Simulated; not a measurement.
System: InGaP₂.

Space group R3m. The cell comes from a database of computed structures, not from a measurement.

```cif
data_structure
_symmetry_space_group_name_H-M 'P 1'
_symmetry_Int_Tables_number 1
_cell_length_a 4.0547
_cell_length_b 4.0547
_cell_length_c 19.9030
_cell_angle_alpha 90.000
_cell_angle_beta 90.000
_cell_angle_gamma 120.000
_cell_volume 283.38
loop_
_atom_site_label
_atom_site_type_symbol
_atom_site_fract_x
_atom_site_fract_y
_atom_site_fract_z
_atom_site_occupancy
In1 In 0.33333 0.66667 0.16642 1
In2 In 0.00000 0.00000 0.49975 1
In3 In 0.66667 0.33333 0.83309 1
Ga1 Ga 0.33333 0.66667 0.66645 1
Ga2 Ga 0.66667 0.33333 0.33311 1
Ga3 Ga 0.00000 0.00000 0.99978 1
P1 P 0.33333 0.66667 0.54709 1
P2 P 0.66667 0.33333 0.21376 1
P3 P 0.00000 0.00000 0.88042 1
P4 P 0.33333 0.66667 0.03671 1
P5 P 0.00000 0.00000 0.37004 1
P6 P 0.66667 0.33333 0.70338 1
```

Theory: DFT PBE, scalar-relativistic, plane waves, PAW.

Question: Which states lie at the band edges, or at the Fermi level if it is a metal?

Answer: It is gapped, with a Kohn–Sham gap of 0.55 eV on the k-point mesh.
The top of the valence band: P 3p (85 %) and In 5p (10 %) by Löwdin projection on a minimal orbital set; in space P about 80 %, In about 15 % and Ga little.
The bottom of the conduction band: Ga 4s (35 %), P 3s (25 %) and Ga 4p (15 %) by Löwdin projection on a minimal orbital set; in space P about 55 %, Ga about 40 % and In little.

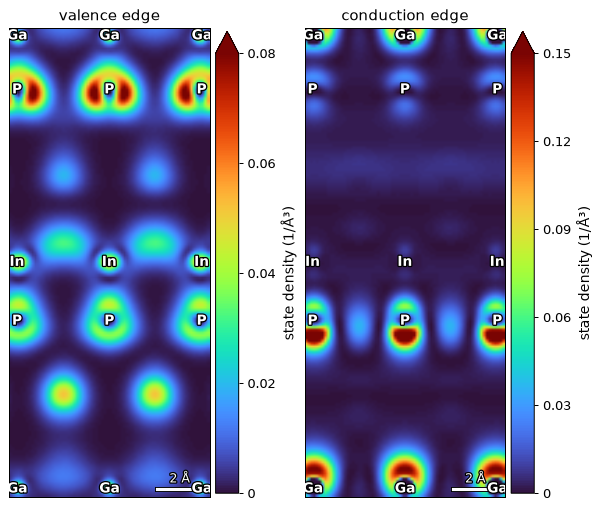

Computed densities of these states (windows −0.6 to 0.0 eV and +0.6 to +1.2 eV about the valence-band maximum) on the (010) plane of the conventional cell.

Core electrons are frozen (PAW), so the fields are smoothed inside the atomic spheres.

Timing: of two timed runs behind this (inputs of 4 atoms), the shorter took 2 min of wall time and the longer 2.7 min, on 2 threads of Arm Neoverse N1. Launch command: `dft run input.yaml --threads 2 --pin off --max-ram 4096MiB --backend cpu --events-out ev --progress --plain --runs-dir out`. The hosts were shared, and the program was a development build.
